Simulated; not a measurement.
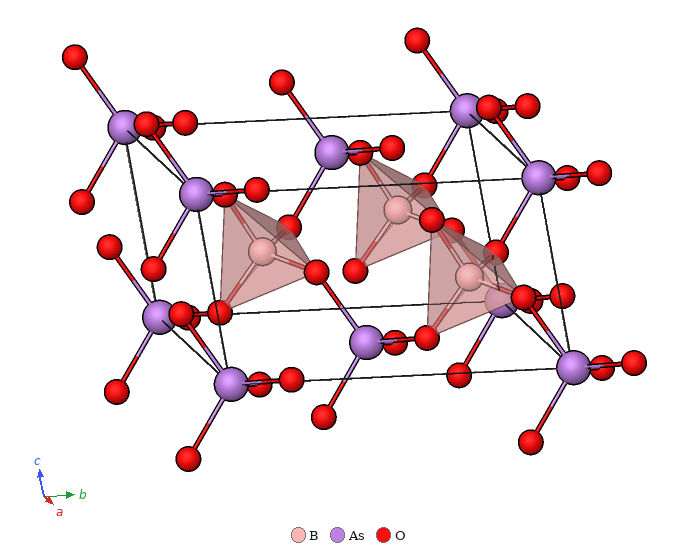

Structure drawing (polyhedral), viewed slightly off an axis. The conventional unit cell is drawn as a box. A few atoms beyond the faces are included.

BAsO$_{4}$, space group C2 (No. 5), a = 6.253 Å, b = 6.813 Å, c = 4.357 Å, α = 90.00°, β = 134.17°, γ = 90.00°. The initial geometry was a structure based on an entry of the Crystallography Open Database. The cell was then strained or its atoms displaced on purpose. An electronic-structure calculation with the program was run on it.

This one geometry was computed with an electronic-structure code (DFT, plane waves, PAW) at three levels of theory: PBE, r2SCAN and HSE06. It was relaxed with r2SCAN and then strained.

### Which level gives the highest pressure at this volume, and what does that say about its equilibrium volume?

Highest: PBE (8.5 GPa), which points to the largest equilibrium volume. Lowest, with the smallest volume: HSE06 (0.6 GPa). Levels within 0.5 GPa of each other can't be told apart.

### How does the band gap change with the level of theory?

PBE: a gap of 4.87 eV, indirect; r2SCAN: a gap of 5.53 eV, indirect; HSE06: a gap of 6.88 eV, indirect.

### Collect the results in a table.

| level | cutoff (eV) | k-mesh of the run's cell | gap (eV) | pressure (GPa) |
| --- | --- | --- | --- | --- |
| PBE | 420 | 8×8×8 | 4.87 | 8.5 |
| r2SCAN | 500 | 8×8×8 | 5.53 | 1.6 |
| HSE06 | 420 | 4×4×4 | 6.88 | 0.6 |

Gaps are taken on the k-mesh, the band path or extra points of each run.

Wall time of the runs with 6 atoms in the input: PBE single point, 9.7 s; r2SCAN single point, 22 s; HSE06 single point, 53 s. They ran on 4 threads of Arm Neoverse V1. Launch command: `dft run input.yaml --threads 4 --pin off --max-ram 4608MiB --backend cpu --events-out ev --progress --plain --runs-dir out`. The times give a sense of scale, and aren't a controlled comparison. The hosts were shared, and the program was a development build.
